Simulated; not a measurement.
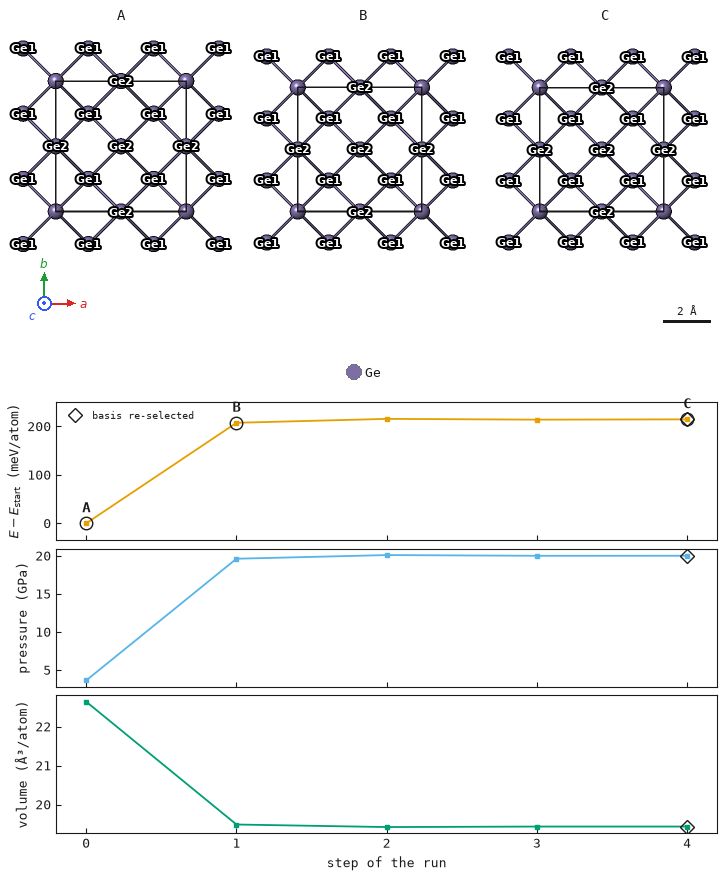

Frames of a relaxation of a crystal of Ge (set up in Fd-3m), marked on the history of the run. A ball-and-stick model of the conventional cell (4 times the calculation's cell), seen along the c axis. Lengths and directions refer to the drawn axes.

The run lets cell and atoms move.

The calculation used Kohn-Sham DFT of a periodic cell, PBE, built-in PAW.

The input:
```yaml
crystal:
  lattice:
    - [0.0, 2.82891, 2.82891]
    - [2.82891, 0.0, 2.82891]
    - [2.82891, 2.82891, 0.0]
  atoms:
    - { symbol: Ge, position: [0.75, 0.75, 0.75] }
    - { symbol: Ge, position: [0.5, 0.5, 0.5] }
hamiltonian:
  xc: pbe
  pseudopotentials: { kind: paw }
kpoints:
  mp_grid: { grid: [8, 8, 8] }
scf:
  occupations: { method: fermi_dirac, width: 0.05 }
output:
  forces: true
  stress: true
  eigenvalues: true
  write_density: true
  write_potential: true
  elf: true
  volumetric_format: npy
relax:
  f_tol: 0.01
  max_steps: 40
  cell: { stress_tol: 0.05, p_target: 20.0 }
```

Command:
```bash
dft run input.yaml --threads 2 --pin off --max-ram 5632MiB --backend cpu --events-out ev --progress --plain --runs-dir out
```

> Describe the path.

No atom moves by more than 0.005 Å relative to the cell. The drawn cell changes as follows: a = b = c 5.658 → 5.377 Å (−5.0 %); the volume changes by −14.2 %. Some distances before and after: Ge1–Ge2 2.450 → 2.328 Å. The space group stays Fd-3m (No. 227). Over 3 accepted moves (4 points after the start) the energy rises by 215 meV per atom. With the target pressure of 20 GPa, the enthalpy E + pV changes by −186 meV per atom. All forces vanish by symmetry, so only the cell relaxes. The pressure goes from 3.63 to 20.00 GPa. At 1 point the geometry stayed and the basis and grid were re-selected for the new cell (energy shift of 0.6 meV per atom at most each time). Cost: 4.6 s on 2 threads of Arm Neoverse V1, on a shared host, peak memory 0.28 GiB. Energy changes below include the shifts from bases selected anew. From step 0 to 1: volume −13.9 %, energy +207 meV per atom. From step 1 to 4: volume −0.3 %, energy +7.1 meV per atom.

```
step  E − E(0), meV/atom  pressure, GPa  volume, Å³/atom                      note
   0                0.00           3.63           22.639                          
   1              207.40          19.61           19.487                          
   2              215.49          20.10           19.421                          
   3              213.89          20.00           19.434                          
   4              214.50          20.00           19.434  same geometry, new basis
```
